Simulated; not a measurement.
System: zincblende HgS, space group F-43m, 2 atoms in the primitive cell. The cell is scaled uniformly. Level of theory: revPBE with D4 dispersion, built-in PAW, no spin polarisation, no spin-orbit coupling, 8×8×8 k mesh, 420 eV cutoff, Fermi-Dirac smearing of 0.05 eV.

At 25.05 Å³/atom the lowest conduction levels at the points plotted lie −0.34 eV (Γ), 1.69 eV (L), 3.29 eV (X) and 3.39 eV (K) above the valence top at Γ.

**How does each level move from 23.54 Å³/atom to 26.55 Å³/atom?**

Γ falls by 0.15 eV, L falls by 0.04 eV, X falls by 0.16 eV and K falls by 0.17 eV. Straight lines against ln V have slopes of −1.2 eV at Γ, −0.4 eV at L, −1.3 eV at X and −1.4 eV at K. The lowest is the one at Γ, over the whole range.

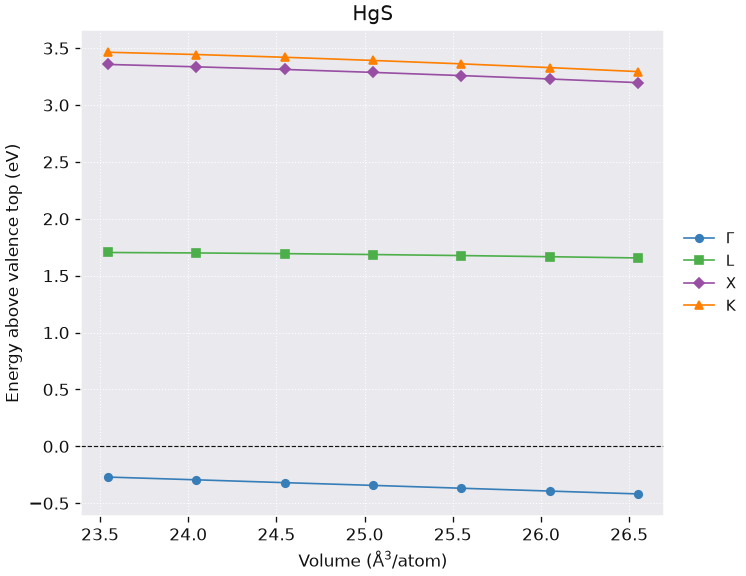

Lowest conduction level at each named k point, counted from the valence-band top at Γ. A negative value at Γ means that the s-like level, then filled, lies under the p-like triplet: the bands are inverted and there is no gap.

```
       volume  Γ (eV)  L (eV)  X (eV)  K (eV)  pressure (GPa)
23.54 Å³/atom   −0.27    1.70    3.36    3.46             6.3
24.05 Å³/atom   −0.29    1.70    3.34    3.44             4.6
24.55 Å³/atom   −0.32    1.69    3.31    3.42             3.1
25.05 Å³/atom   −0.34    1.69    3.29    3.39             1.8
25.55 Å³/atom   −0.37    1.68    3.26    3.36             0.6
26.05 Å³/atom   −0.39    1.67    3.23    3.33            −0.5
26.55 Å³/atom   −0.42    1.66    3.20    3.29            −1.5
```

Spin-orbit coupling is left out, which matters for Hg. The PAW data sets were made with another functional. The usual form of HgS is cinnabar. Whether the bands of zincblende HgS are inverted is disputed; GW and measurements point to a positive gap.

Cost: 7 timed runs behind this (revPBE+D4 single point; inputs of 2 atoms) needed 0.64 to 0.96 s of wall time each (median 0.67 s), on 2 threads of Intel Xeon Platinum 8581C (Emerald Rapids). Launch command: `dft run input.yaml --threads 2 --pin off --max-ram 5120MiB --backend cpu --events-out ev --progress --plain --runs-dir out`. The hosts were shared, and the program was a development build.
